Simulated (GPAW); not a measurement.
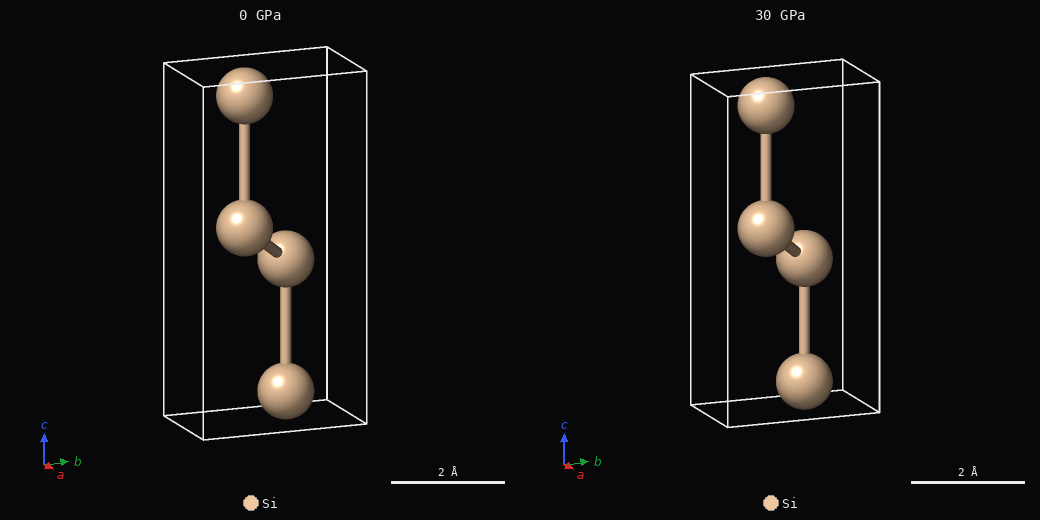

Si, hexagonal diamond (lonsdaleite type), space group P6₃/mmc (No. 194), relaxed (cell and atoms) under a series of hydrostatic pressures; the conventional cell is drawn at the lowest and the highest, to one scale (sticks follow a distance rule). The start was a structure listed in the Materials Project. This isn't the form of Si at room conditions, which is diamond.

Alike in all runs: GPAW 26.7.0; functional PBEsol; potentials PAW data sets generated in the run's folder for this functional; cutoff 600 eV; k mesh 7 × 7 × 4 on the run's cell of 4 atoms; occupations fermi-dirac, width 0.05 eV; no spin polarisation; no spin-orbit coupling.

| pressure (GPa) | volume (Å³/atom) | a (Å) | c (Å) |
| --- | --- | --- | --- |
| 0.0 | 20.096 | 3.830 | 6.329 |
| 2.0 | ? | ? | ? |
| 5.0 | 19.147 | 3.769 | 6.227 |
| 10.0 | 18.387 | 3.718 | 6.144 |
| 20.0 | 17.200 | 3.632 | 6.022 |
| 30.0 | 16.301 | 3.563 | 5.930 |

### Fit a third-order Birch-Murnaghan equation to the rows given and use it to fill in the volume that is left out.

The fit gives V0 = 20.09 Å³/atom, B0 = 95 GPa and B0′ = 4.0, which puts the volume at 2.0 GPa at 19.68 Å³/atom. The run gave volume 19.676 Å³/atom; a 3.803 Å; c 6.284 Å.

### Which axis yields most up to 30 GPa?

The axes shrink nearly alike: a −7.0 %, c −6.3 %, against −18.9 % in volume.

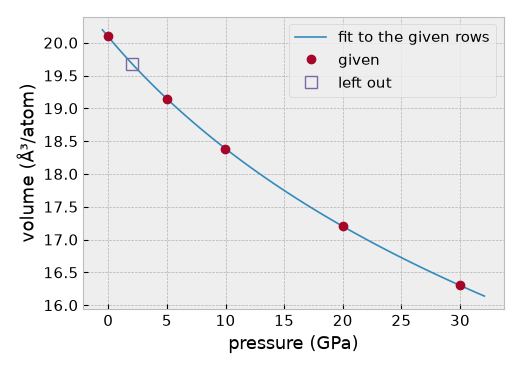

Volume against pressure, with the fit. The structure was kept in its own symmetry, so a change to another phase within this range wouldn't be seen. The gaps aren't listed, since this mesh can miss the band edges.

Caveat: the grids may change between steps.

Timing: 6 timed runs behind this (PBEsol cell relaxation; inputs of 4 atoms) took 88 s to 4.5 min of wall time each (median 2.3 min), on one thread of Arm Neoverse N1. The hosts were shared with other jobs.
